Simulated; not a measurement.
System: NbAl3, space group I4/mmm, 4 atoms in the primitive cell.

```
Nb Al
1.0
    -1.91698    1.91698    4.29245
     1.91698   -1.91698    4.29245
     1.91698    1.91698   -4.29245
Nb Al
1 3
Direct
  0.00000 0.00000 0.00000
  0.25000 0.75000 0.50000
  0.75000 0.25000 0.50000
  0.50000 0.50000 0.00000
```

Level of theory: PBEsol, built-in PAW, no spin polarisation, no spin-orbit coupling, 10×10×10 k mesh, 420 eV cutoff, Fermi-Dirac smearing of 0.05 eV.

Predict the main features of the band structure. The path is Γ–X–Y–Σ–Γ–Z–Σ1–N–P–Y1–Z|X–P.

A metal: bands cross the Fermi level along this path. Bands cross the Fermi level on Γ–X, Σ–Γ, Γ–Z, Z–Σ1 and Y1–Z, and not on X–Y, Y–Σ, Σ1–N, N–P, P–Y1 and X–P. At Γ the nearest levels lie 2.08 eV below and 0.06 eV above the Fermi level.

The PAW data sets were made with another functional. The cell comes from a database of computed structures, and whether it is the stable form of this composition wasn't checked. In reduced coordinates of the cell that was run, X is (0, 0, 0.5), Y is (−0.1, 0.1, 0.5), Σ is (−0.3, 0.3, 0.3), Z is (0.5, 0.5, −0.5), Σ1 is (0.3, 0.7, −0.3), N is (0, 0.5, 0), P is (0.25, 0.25, 0.25) and Y1 is (0.5, 0.5, −0.1).

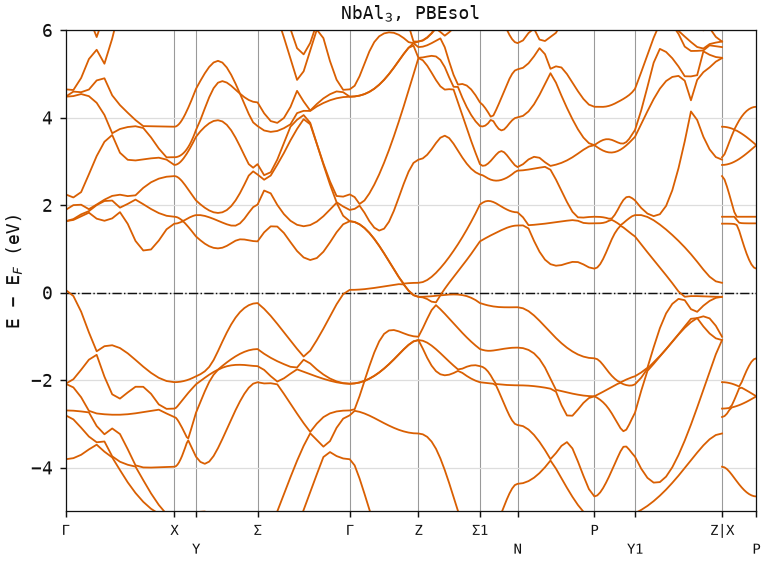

Band structure. Energies are counted from the Fermi level.

Run time: the PBEsol band structure behind this (4 atoms in its input) took 8.2 s on 2 threads of Arm Neoverse V1, with a peak memory of 0.41 GiB. Command: `dft run input.yaml --threads 2 --pin off --max-ram 5632MiB --backend cpu --events-out ev --progress --plain --runs-dir out`. The host was shared, and the program was a development build.
